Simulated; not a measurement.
**AlGaAs$_{2}$: 8 runs along one coordinate**

System: AlGaAs$_{2}$ (Cm, 4 atoms in the cell).
Method: DFT PBEsol, scalar-relativistic, plane waves, PAW, no spin polarisation.

The 8 runs differ only in the geometry, by a shift of atoms along one path in a fixed cell. The shift s is measured from run 5: As4 moves along the Cartesian direction (0.00, 1.00, 0.00), and As3 with it in fixed proportion. The structure derives from a Materials Project entry.

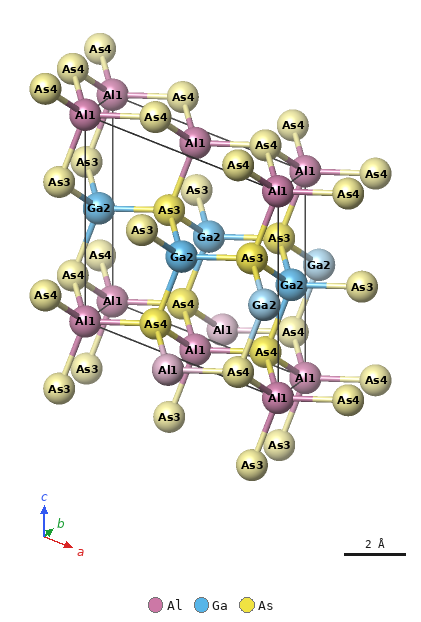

Figure 1. The structure of run 5 (ball-and-stick view of the cell 2 times as large as that of the calculation, set on its symmetry axes, seen slightly off an axis; neighbours outside the cell are drawn fainter; atoms are numbered from 1 in the order of the input). An atom can appear more than once, as a periodic image.

### Input of run 5
```yaml
crystal:
  lattice:
    - [2.0056614335, 1.1579691685, 6.5458783057]
    - [-2.0056614335, 1.1579691685, 6.5458783057]
    - [0.0, -2.3159383371, 6.5458783057]
  atoms:
    - { symbol: Al, position: [0.99975888, 0.99975888, 0.99975888] }
    - { symbol: Ga, position: [0.50012895, 0.50012895, 0.50012895] }
    - { symbol: As, position: [0.1356390006, 0.1356390006, 0.1032547187] }
    - { symbol: As, position: [0.6360636906, 0.6360636906, 0.6036794087] }
basis:
  ecutwfc: 420
kpoints:
  mp_grid: { grid: [12, 12, 12] }
hamiltonian:
  xc: pbesol
scf:
  occupations: { method: gaussian, width: 0.05 }
output:
  forces: true
  stress: true
  eigenvalues: true
```

Command:
```bash
dft run input.yaml --threads 1 --pin off --max-ram 2560MiB --backend cpu --events-out ev --progress --plain --runs-dir out
```

Lattice vectors (Å) and fractional positions of run 5:
```
   2.005661    1.157969    6.545878
  -2.005661    1.157969    6.545878
   0.000000   -2.315938    6.545878
Al  0.999759  0.999759  0.999759
Ga  0.500129  0.500129  0.500129
As  0.135639  0.135639  0.103255
As  0.636064  0.636064  0.603679
```

Run 7 differs from it as follows:
```diff
-    - { symbol: As, position: [0.1356390006, 0.1356390006, 0.1032547187] }
-    - { symbol: As, position: [0.6360636906, 0.6360636906, 0.6036794087] }
+    - { symbol: As, position: [0.1572285219, 0.1572285219, 0.0600756762] }
+    - { symbol: As, position: [0.6576532119, 0.6576532119, 0.5605003662] }
```

### Results, with one run withheld

| run | shift s of As4 (Å) | free energy per atom, from the lowest run given (meV) | pressure (GPa) | gap on the mesh (eV) | force along the path (eV/Å) |
| --- | --- | --- | --- | --- | --- |
| 1 | −0.3750 | 147.37 | 1.67 | 0.06 | 3.677 |
| 2 | −0.3000 | 83.74 | 0.97 | 0.22 | 3.076 |
| 3 | −0.2250 | 33.30 | 0.40 | 0.38 | 2.269 |
| 4 | −0.1500 | 0.00 | 0.01 | 0.58 | 1.247 |
| 5 | 0.0000 | 1.50 | 0.04 | 0.64 | −1.487 |
| 6 | 0.0750 | 45.34 | 0.58 | 0.48 | −3.236 |
| 7 | 0.1500 | ? | ? | ? | ? |
| 8 | 0.2250 | 245.61 | 3.15 | 0.23 | −7.678 |

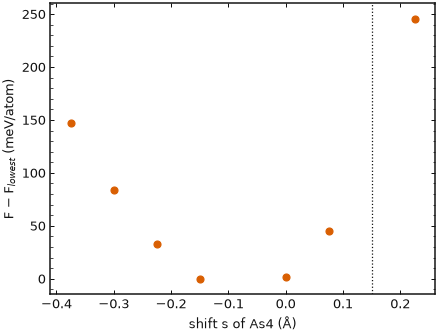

Figure 2. Free energy per atom of the runs given; the dotted line marks run 7.

Estimate the energy of run 7 from the others.

A cubic polynomial in the coordinate, fitted to the 7 runs given, misses them by at most 0.44 meV per atom. With x = s + 0.1071, it reads F = −10.307 − 143.22 x + 2146.6 x² + 1819.2 x³ (meV per atom). At run 7 it gives 125.68 meV per atom, and the run itself gives 124.70. The slope of the fit gives a force −dF/ds of −5.285 eV/Å along the path (summed over the atoms that move), and the printed forces give −5.283 eV/Å. The fit has its minimum at s = −0.0750 Å. The gap on the mesh lies between 0.06 eV (run 1) and 0.64 eV (run 5); run 7 has 0.34 eV. These are gaps of this functional on this mesh, which can miss the band edges; they aren't the measured gap.

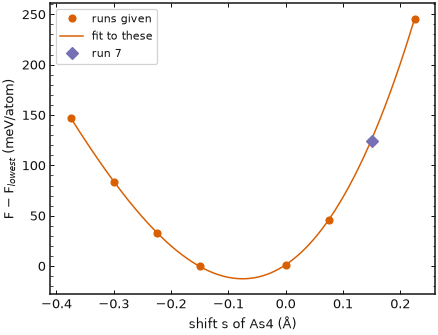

Figure 3. The fit and the withheld run.

### Output, shortened to warnings, some set-up lines, iterations and results (run 7)
```
Basis set: ecut = 420 eV, 1779 PW (Γ), FFT grids on a1−a3, a2−a3, a3, exchange–correlation on 54×54×96 points (8 copies of the dense FFT grid, shifted against one another)
Symmetry: 2 space group operations
k-points: 476 of 1728 (time reversal used)
Initial density: superposition of atomic densities (neutral atoms: chi_scale 0, normalization atom), corrected by the library's trained network
[...]
SCF iter   1: F=—  HF=-13894.747768 eV  |F-HF|=—  |Δ(HF+E_count)|=         —  Δρ=2.96e-3  dr2=1.35e-2  ethr=1.77e-3  ⟨swp⟩=6.2  Hψ=61023  notcnv=0
SCF iter   2: F=—  HF=-13894.743768 eV  |F-HF|=—  |Δ(HF+E_count)|=   4.00e-3  Δρ=1.48e-3  dr2=3.52e-3  ethr=2.92e-5  ⟨swp⟩=2.1  Hψ=28148  notcnv=0  defer=24
SCF iter   3: F=—  HF=-13894.743282 eV  |F-HF|=—  |Δ(HF+E_count)|=   4.86e-4  Δρ=5.33e-4  dr2=4.29e-4  ethr=7.66e-6  ⟨swp⟩=2.0  Hψ=15599  notcnv=0  defer=24
SCF iter   4: F=—  HF=-13894.743292 eV  |F-HF|=—  |Δ(HF+E_count)|=   1.04e-5  Δρ=2.40e-4  dr2=4.62e-5  ethr=9.33e-7  ⟨swp⟩=2.0  Hψ=19041  notcnv=0  defer=25
SCF iter   5: F=—  HF=-13894.743284 eV  |F-HF|=—  |Δ(HF+E_count)|=   8.53e-6  Δρ=8.51e-5  dr2=7.60e-6  ethr=1.00e-7  ⟨swp⟩=2.0  Hψ=19052  notcnv=0  defer=35
SCF iter   6: F=—  HF=-13894.743291 eV  |F-HF|=—  |Δ(HF+E_count)|=   7.79e-6  Δρ=2.13e-5  dr2=3.83e-7  ethr=1.65e-8  ⟨swp⟩=2.0  Hψ=19054  notcnv=0  defer=48
SCF iter   7: F=-13894.743292 eV  HF=-13894.743292 eV  |F-HF|=2.25e-8  |Δ(HF+E_count)|=   6.30e-7  Δρ=5.32e-6  dr2=2.18e-8  ethr=2.17e-10  ⟨swp⟩=8.2  Hψ=62523  notcnv=0
SCF 1 converged in 7 iterations: F = -13894.743292 eV  dr2 = 2.18e-8
SCF converged after 7 iterations
Free energy (F): -13894.743292 eV
Harris-Foulkes:  -13894.743292 eV  (|F-HF|=2.25e-8)
Internal energy: -13894.743292 eV  (E = F + TS)
E sigma→0 (E₀):  -13894.743292 eV
Fermi energy:    7.696162 eV
--- Per-component energies (eV) ---
  E_band       = -597.050553
  E_kinetic    = 346.356917
  E_local      = -6417.980293  (includes V_loc(G=0)·N_el)
  E_nonlocal   = -899.880493
  E_hartree    = 3286.927270
  E_xc         = -265.306166
  E_vxc        = -245.834146  (∫ρ·V_xc dr)
  E_paw        = -5990.798561  (= ΣΔE_a)
  E_vpaw       = 46.437082  (= ΣTr[D̂ρ^β])
  E_aug_tail   = -0.000087  (compensation charges beyond the density's cutoff)
  E_ewald      = -3956.876852
  E_core_change = 2.814974  (= ΣΔE_core)
  E_smearing   = -0.000000  (= −TS)
  E_closure    = 0.000000  (closes the sum)
  Σ components = -13894.743292   (vs F -13894.743292, Δ=0.00e0)
--- Forces (eV/Å), atoms counted from 1 ---
  atom   1  Al     0.00000000     2.73952538     0.44136956
  atom   2  Ga     0.00000000     2.54306344     0.44011151
  atom   3  As    -0.00000000    -2.56674864    -0.39734718
  atom   4  As    -0.00000000    -2.71584832    -0.48414398
  max |Σ_I F_I| component: 1.01e-5 eV/Å
--- Stress (GPa, compression-positive) ---
       -3.786982       0.000000       0.000000
        0.000000       8.185641       4.940035
        0.000000       4.940043       0.365008
  P = ⅓ Tr σ = 1.5879 GPa (15.879 kbar)
```

Timing: 8 timed runs behind this (PBEsol single point; inputs of 4 atoms) took 78 to 92 s of wall time each (median 80 s), on one thread of Intel Xeon at 2.7 GHz. The hosts were shared, so the times are rough. The program was a development build.
